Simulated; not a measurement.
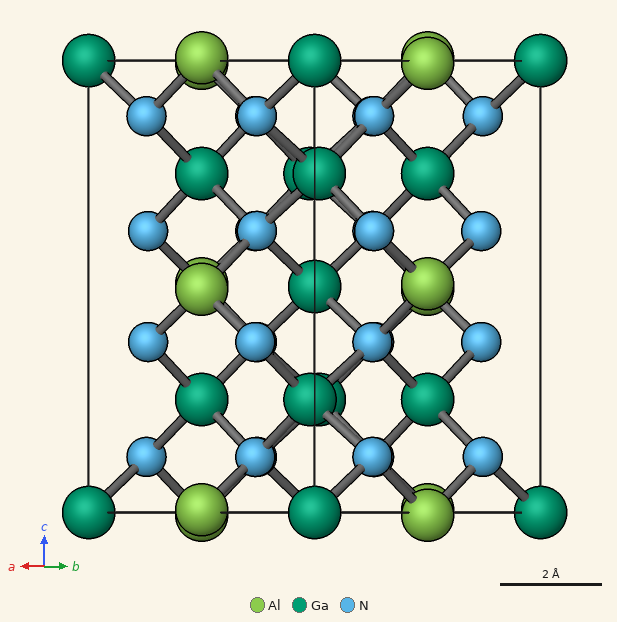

Crystal structure, ball-and-stick style, seen along [110]. Thin lines show the conventional unit cell, with boundary atoms drawn in all their periodic places.

The cell is given by a = 6.380 Å, b = 6.380 Å, c = 9.023 Å, α = 90.00°, β = 90.00°, γ = 90.00°.

Bonding distances used: Al–N up to 2.39 Å, Ga–N up to 2.45 Å (cut-off distances).

The composition is Al$_{2}$Ga$_{5}$N$_{8}$.

**Which of the Bravais lattices applies?**

Body-centred tetragonal.

**How many neighbours does Ga have, and of what kind?**

Four N in a tetrahedral arrangement at about 1.9 to 2.0 Å.

**Does the bonding give isolated units, chains, sheets or a framework?**

The bonds build a three-dimensional framework.

The cell started as a structure listed in the Materials Project. Later steps of the study changed the cell or its atoms. It was run through an electronic-structure code as a DFT input.

Cost: the PBE path search behind this (15 atoms in its input) took 23 min of wall time on 4 threads of Arm Neoverse N1, with a peak memory of 2.4 GiB. The host was shared with other jobs. The program was a development build.
